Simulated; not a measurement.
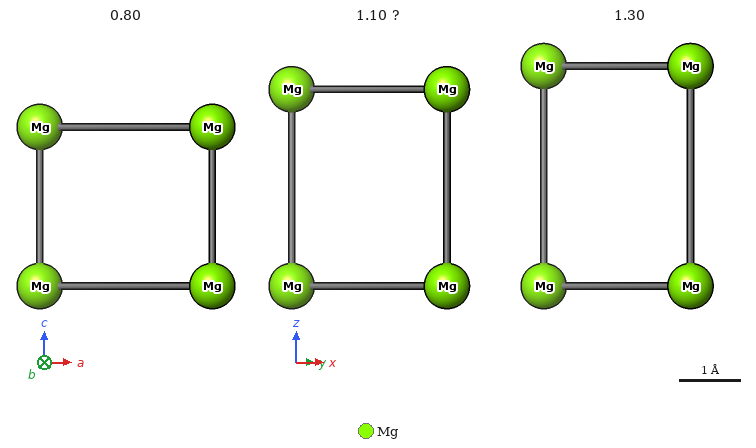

A crystal of Mg (P6/mmm): the ratio of the cell's length along z to its lengths across, counted as 1 for the reference, is changed at fixed volume (a c/a path), with the atoms kept at their fractional coordinates. x, y and z are the Cartesian axes of the input. Style: ball-and-stick. Shown: the cell of the calculation, along the b axis.

Computed with an electronic-structure code, DFT LDA, scalar-relativistic, plane waves, PAW. (plane-wave cutoff 420 eV; k-point mesh 21 × 21 × 18; occupations gaussian; smearing width 0.15 eV; no spin polarisation). Energies (free energies at the smearing named) are counted from the cell as listed in its source, which wasn't relaxed.

| axial ratio over its reference value | E − E(ref) (meV/atom) |
| --- | --- |
| 0.80 | 189.3 |
| 0.85 | 94.4 |
| 0.92 | 23.4 |
| 0.96 | 5.3 |
| 1.00 | 0.0 |
| 1.05 | 8.1 |
| 1.10 | ? |
| 1.20 | 99.3 |
| 1.30 | 205.0 |

Question: Fill in the missing row.

Answer: A straight line between the two neighbours gives 38.5 meV/atom. A cubic through the four nearest rows (1.00, 1.05, 1.20, 1.30) gives, with Lagrange weights, (−0.3333)(0.0) + (1.0667)(8.1) + (0.3333)(99.3) + (−0.0667)(205.0) = 28.1 meV/atom. The calculation gives 28.2 meV/atom, so the cubic is 0.1 meV/atom too low and the straight line 10.3 meV/atom too high, as the curve bends upwards here.

The whole profile:

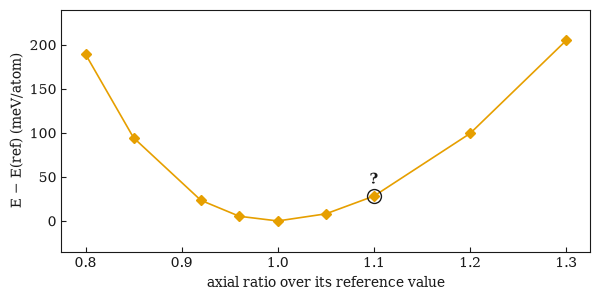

Cost: 9 of the runs behind this (LDA single point) took 2.5 to 3.4 s of wall time each (median 2.9 s), on one thread (processor not recorded). Launch command: `dft run input.yaml --threads 1 --pin off --max-ram 1228MiB --backend cpu --events-out ev --progress --plain --runs-dir out`. The program was a development build.
